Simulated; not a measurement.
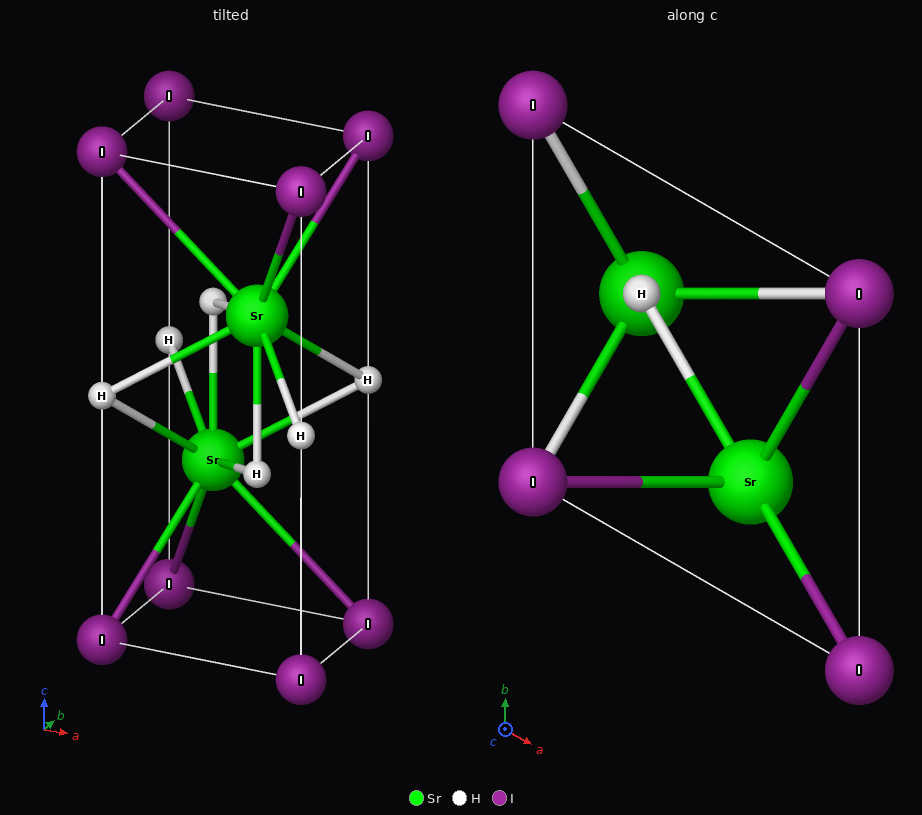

The crystal in a ball-and-stick representation, seen slightly off an axis and along the c axis. The conventional unit cell is drawn as a box.

**Read off the composition.**

Sr$_{2}$H$_{3}$I. The cell holds 2 Sr, 3 H, 1 I, counting shared atoms by their share.

**Give the crystal system and centring.**

Primitive hexagonal lattice; the crystal system is trigonal.

**What space-group symmetry does the structure have?**

P-3m1 (No. 164), with Sr on 2d, H on 1b, H on 2d and I on 1a.

**Describe the connectivity.**

The bonds build a three-dimensional framework.

The starting point was a structure listed in the Materials Project. Relaxation method: DFT, PBEsol, plane waves, PAW.

Run time: the PBEsol relaxation behind this (6 atoms in its input) took 7.3 s (wall time) on 4 threads of Arm Neoverse V2, with a peak memory of 0.46 GiB. The host was shared, so the time is rough. The program was a development build.
